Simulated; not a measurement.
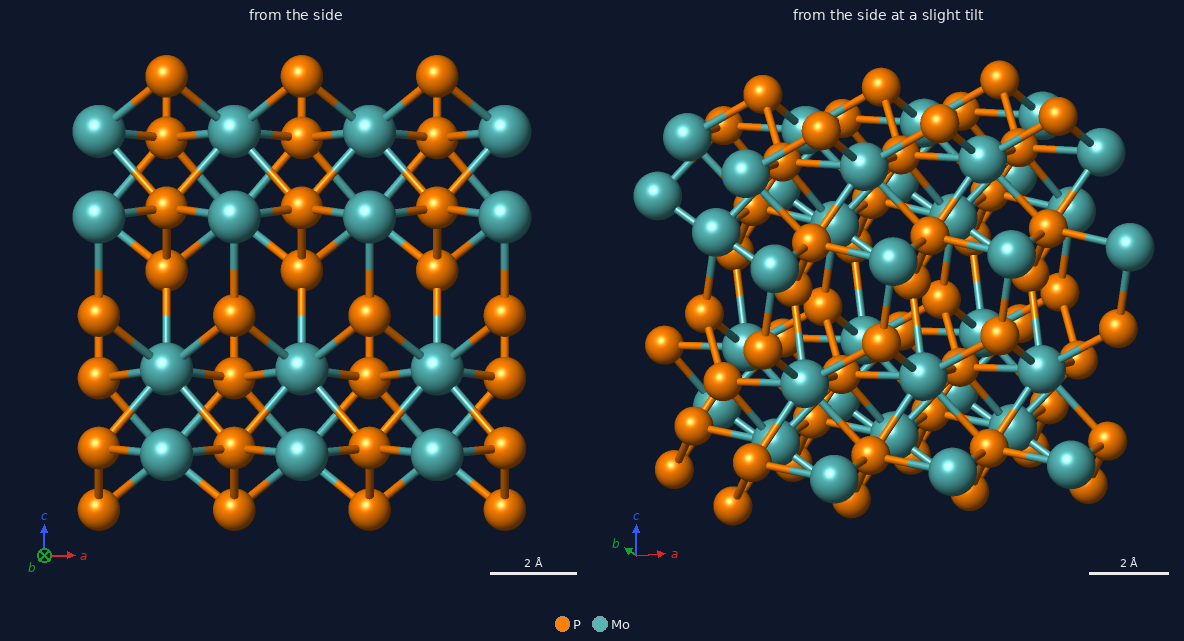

A ball-and-stick picture of a periodic slab, seen from the side and from the side at a slight tilt. The surface normal points up in side views; the vacuum is left out. 3×2 cells are drawn in the plane, with atoms at the edges repeated.

The cell holds 4 Mo, 8 P. The slab was cut from bulk MoP2 (Cmc2_1).

Q: Give the termination of both faces.

A: The top face ends in P, the bottom face in P. The two faces are alike.

Q: How thick is it?

A: About 10 Å from the lowest to the highest atom.

Q: What layers make up the slab, from top to bottom?

A: Eight planes: P / MoP / MoP / P / P / MoP / MoP / P.

Q: Which lattice plane is parallel to the surface?

A: (0 1 0).

Level of theory and settings: unnamed code, DFT PBE, scalar-relativistic, plane waves, PAW, a basis cut at 420 eV, an 11×7×1 sampling of the Brillouin zone, Gaussian smearing of 0.1 eV, no spin polarisation.

Q: How much energy takes an electron from the Fermi level to the vacuum on each side?

A: 4.80 eV on both faces.

Source of the structure: a structure listed in the Materials Project, from which, or from its relaxed cell, a slab was cut. The atoms were relaxed in a fixed cell with the program, DFT PBE, scalar-relativistic, plane waves, PAW.

Run time: the PBE relaxation behind this (12 atoms in its input) took 3.6 min on one thread of Intel Xeon 6975P-C (Granite Rapids), with a peak memory of 0.81 GiB. The command was `dft run input.yaml --threads 1 --pin off --max-ram 2560MiB --backend cpu --events-out ev --progress --plain --runs-dir out`. The host was shared, and the program was a development build.
